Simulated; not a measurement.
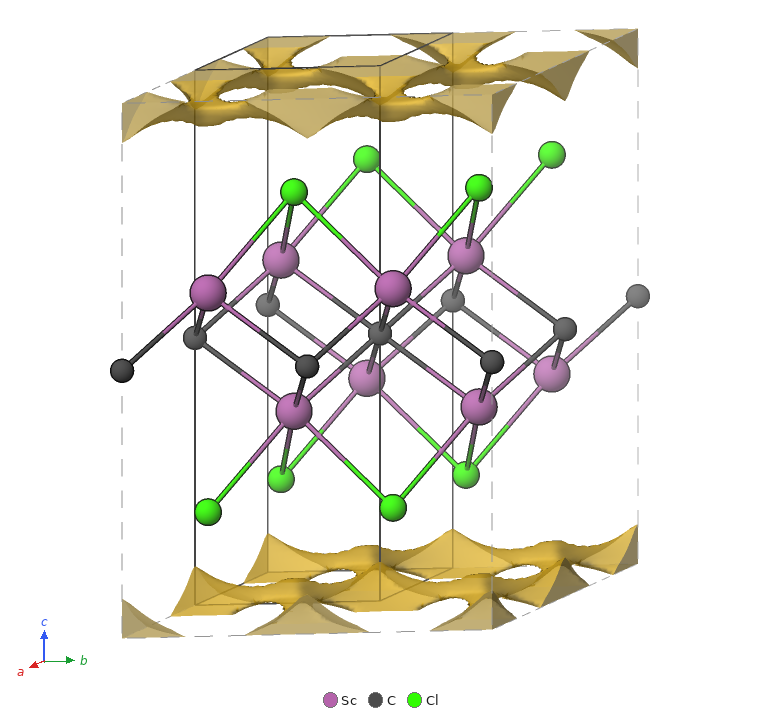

The yellow surface encloses the points that the centre of a probe sphere of radius 0.55 Å can occupy in Sc$_{2}$CCl$_{2}$ in space group P-3m1, computed on a grid of about 0.14 Å (2×2×1 cells shown, view slightly off an axis; pale faces close the region where the box cuts it).

Hard-sphere model; van der Waals radii (Alvarez): Sc 2.58 Å, C 1.77 Å, Cl 1.82 Å.

Source of the atomic positions: the input geometry of an electronic-structure calculation (not necessarily at equilibrium).

```cif
data_structure
_symmetry_space_group_name_H-M 'P 1'
_symmetry_Int_Tables_number 1
_cell_length_a 3.4439
_cell_length_b 3.4439
_cell_length_c 10.0712
_cell_angle_alpha 90.000
_cell_angle_beta 90.000
_cell_angle_gamma 120.000
_cell_volume 103.45
loop_
_atom_site_label
_atom_site_type_symbol
_atom_site_fract_x
_atom_site_fract_y
_atom_site_fract_z
_atom_site_occupancy
Sc1 Sc 0.66667 0.33333 0.62214 1
Sc2 Sc 0.33333 0.66667 0.37786 1
C1 C 0.00000 0.00000 0.50000 1
Cl1 Cl 0.66667 0.33333 0.21250 1
Cl2 Cl 0.33333 0.66667 0.78750 1
```

Question: Do these regions connect?

Answer: Where they connect, they form a two-dimensional network in layers parallel to (001).

Question: What share of the cell can the probe's centre reach?

Answer: About 3.2 % of the volume (3.4 Å³ of 103.4 Å³).

Question: Give the largest included and the largest free sphere.

Answer: The largest sphere that fits anywhere has a diameter of 2.20 Å; the largest that can travel through the crystal, about 1.4 Å.

Question: How does the connectivity change as the probe shrinks?

Answer: Below a radius of about 0.71 Å the space forms a two-dimensional network in layers parallel to (001). These are grid estimates, good to about 0.05 Å.

The PBEsol single point behind this (5 atoms in its input) took 6.9 s (wall time) on one thread (processor not recorded). The command was `dft run input.yaml --threads 1 --pin off --max-ram 1228MiB --backend cpu --events-out ev --progress --plain --runs-dir out`. The program was a development build.
